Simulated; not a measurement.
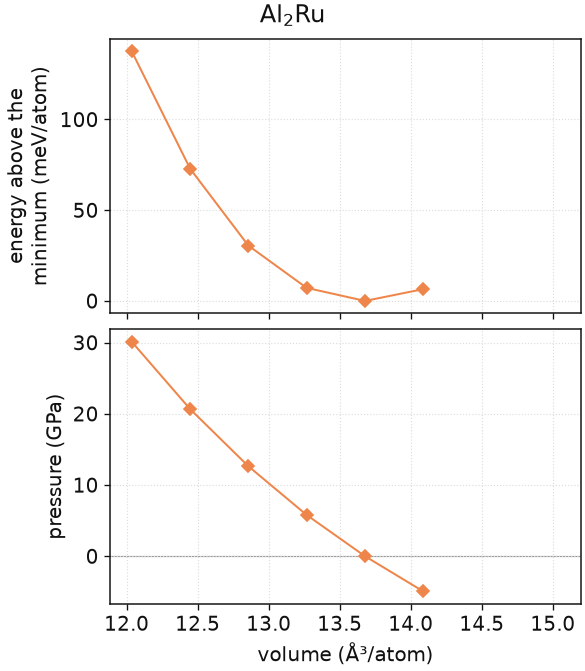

The plot gives the computed energy above the minimum and pressure against volume for Al₂Ru, space group I4/mmm (No. 139).

Structure:
```xyz
3
Lattice="-1.5607 1.5607 4.2116 1.5607 -1.5607 4.2116 1.5607 1.5607 -4.2116" Properties=species:S:1:pos:R:3 pbc="T T T"
Al    0.0000    0.0000    5.5515
Al    0.0000    0.0000    2.8716
Ru    0.0000    0.0000    0.0000
```

Computed with an electronic-structure code: third-order Birch-Murnaghan fit to density functional energies at scaled volumes of the given relaxed cell, shape and atoms relaxed at each volume; energies count from the fitted minimum; plane waves with PAW datasets, Γ-centred k mesh. Level: PBEsol, no spin polarisation.

wave cutoff 420 eV; k mesh 18×18×18; occupations Gaussian; smearing width 0.1 eV.

The points at volume 14.498 Å³/atom and 15.045 Å³/atom are left out of the plot. What values does the calculation give there?

| volume (Å³/atom) | energy above the minimum (meV/atom) | pressure (GPa) |
| --- | --- | --- |
| 14.498 | 24.7 | −9.12 |
| 15.045 | 64.0 | −13.70 |

Wall-clock times with 3 atoms in the input, where recorded: PBEsol cell relaxation, 73 s; PBEsol fixed-volume relaxation (7 runs), 28 s to 3 min each. They ran on one thread of various AMD EPYC and Intel Xeon processors. This isn't a like-for-like benchmark. The hosts were shared with other jobs. The program was a development build.
